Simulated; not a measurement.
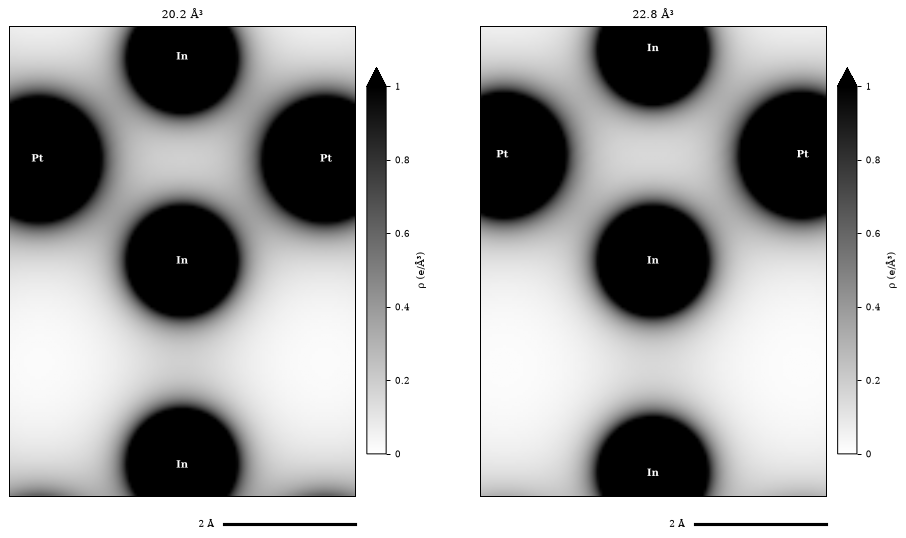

In$_{2}$Pt. The valence pseudo-density of cells scaled evenly to different volumes (given per atom above each panel), on the (11̄0) plane of each (indices in the axes of the cell below), at one length scale and on one colour scale.

All numbers below come from DFT, PBEsol, PAW with the program's default frozen-core files, scalar-relativistic.

The density is the valence pseudo-density of a PAW calculation; it isn't the true density close to the nuclei.

The largest cell:

```
In Pt
1.0
     0.00000    3.24441    3.24441
     3.24441    0.00000    3.24441
     3.24441    3.24441    0.00000
In Pt
2 1
Direct
  0.25000 0.25000 0.25000
  0.75000 0.75000 0.75000
  0.00000 0.00000 0.00000
```

| volume (Å³/atom) | In–Pt contact in the plane (Å) | ρ at its midpoint (e/Å³) | pressure (GPa) | 
| --- | --- | --- | --- |
| 20.19 | 2.699 | 0.388 | 8.5 | 
| 21.48 | 2.756 | ? | ? | 
| 22.77 | 2.810 | 0.324 | −5.0 | 

> Estimate the missing row, and compare with the calculation.

Over the known rows ln ρ falls by 1.62 per Å of In–Pt distance (the line through the two), which gives 0.354 e/Å³ at 2.756 Å; the calculation gives 0.354 e/Å³. For the pressure, a straight line in volume between the neighbouring rows gives 1.8 GPa; the calculation gives 0.5, lower because pressure rises ever faster on compression.

Time and hardware: 3 timed runs behind this (inputs of 3 atoms) needed 5 to 22 s of wall time each, on one thread of Intel Xeon 6975P-C (Granite Rapids). Launch command: `dft run input.yaml --threads 1 --pin off --max-ram 4096MiB --backend cpu --events-out ev --progress --plain --runs-dir out`. The hosts were shared with other jobs. The program was a development build.
